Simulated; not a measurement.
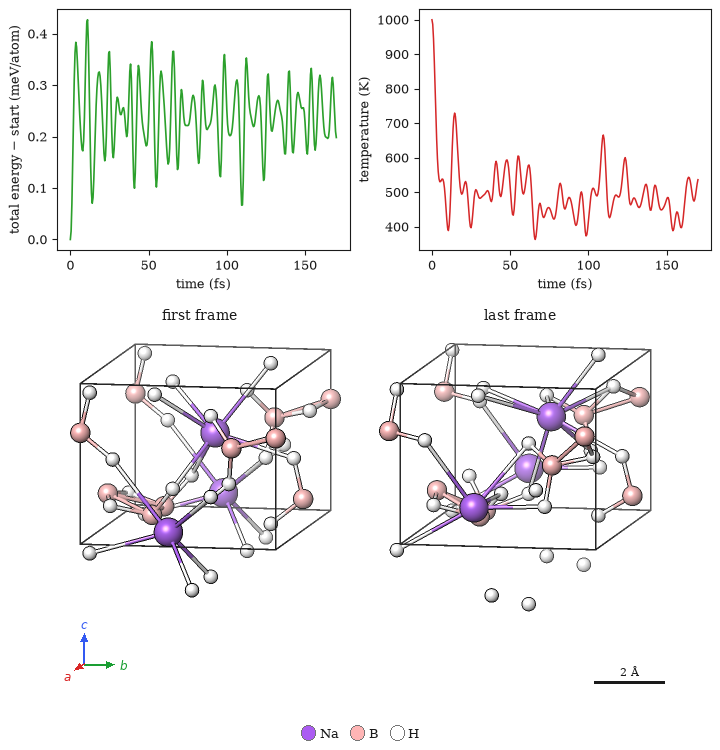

Molecular dynamics of a 24-atom cell of NaB$_{3}$H$_{8}$ (set up in Pmn2_1), 170 fs long. The picture is a ball-and-stick view of the simulation cell, seen slightly off an axis. Bonds to atoms that aren't drawn are left out.

These are results of DFT PBEsol, scalar-relativistic, plane waves, PAW, not measurements. Run with plane-wave cutoff 420 eV; k-point mesh 2 × 2 × 2; Fermi-Dirac smearing 0.05 eV; low-accuracy preset; constant energy (NVE); velocities drawn for 1000 K; time step 0.5 fs.

The input:
```yaml
accuracy: low
crystal:
  lattice:
    - [8.150837, 0.0, 0.0]
    - [0.0, 5.75012, 0.0]
    - [0.0, 0.0, 4.684846]
  atoms:
    - { symbol: Na, position: [0.5, 0.549051, 0.590106] }
    - { symbol: Na, position: [0.0, 0.450949, 0.090106] }
    - { symbol: B, position: [0.390875, 0.257246, 0.095847] }
    - { symbol: B, position: [0.609125, 0.257246, 0.095847] }
    - { symbol: B, position: [0.109125, 0.742754, 0.595847] }
    - { symbol: B, position: [0.890875, 0.742754, 0.595847] }
    - { symbol: B, position: [0.5, 0.999857, 0.193287] }
    - { symbol: B, position: [0.0, 0.000143, 0.693287] }
    - { symbol: H, position: [0.335, 0.285973, 0.858863] }
    - { symbol: H, position: [0.665, 0.285973, 0.858863] }
    - { symbol: H, position: [0.165, 0.714027, 0.358863] }
    - { symbol: H, position: [0.835, 0.714027, 0.358863] }
    - { symbol: H, position: [0.329059, 0.380056, 0.276801] }
    - { symbol: H, position: [0.670941, 0.380056, 0.276801] }
    - { symbol: H, position: [0.170941, 0.619944, 0.776801] }
    - { symbol: H, position: [0.829059, 0.619944, 0.776801] }
    - { symbol: H, position: [0.330117, 0.059813, 0.159663] }
    - { symbol: H, position: [0.669883, 0.059813, 0.159663] }
    - { symbol: H, position: [0.169883, 0.940187, 0.659663] }
    - { symbol: H, position: [0.830117, 0.940187, 0.659663] }
    - { symbol: H, position: [0.5, 0.951956, 0.44493] }
    - { symbol: H, position: [0.0, 0.048044, 0.94493] }
    - { symbol: H, position: [0.5, 0.83428, 0.03289] }
    - { symbol: H, position: [0.0, 0.16572, 0.53289] }
basis:
  ecutwfc: 420.0
kpoints:
  mp_grid: { grid: [2, 2, 2] }
hamiltonian:
  xc: pbesol
scf:
  occupations: { method: fermi_dirac, width: 0.05 }
  lower_state_search: "off"
md:
  timestep: 0.5
  n_steps: 340
  ensemble: nve
  temperature: 1000.0
  initial_velocities: maxwell_boltzmann
  seed: 388771
```

Launched with:
```bash
dft run input.yaml --threads 1 --pin off --max-ram 3072MiB --backend cpu --events-out ev --progress --plain --runs-dir out
```

> How well is the energy conserved, and can the run be trusted?

The total energy stays between 0 and 0.43 meV per atom of its start. A straight-line fit has a slope that amounts to +0.00017 meV per atom over 170 fs (under 0.1 % of the mean kinetic energy), and the ripple about it is 0.7 % of the kinetic energy's fluctuation. With a drift under 2 % and a ripple under 7 %, the integration is accurate. Over the second half the temperature averages 481 K (spread ±53 K). The potential energy in the second half lies on average 64.5 meV per atom above the first frame.

Limits of the set-up: the program's low-accuracy preset was used.

Time and hardware: the PBEsol dynamics run behind this (24 atoms in its input) needed 13 min (wall time) on one thread of Arm Neoverse V1, with a peak memory of 0.47 GiB. The host was shared with other jobs. The program was a development build.
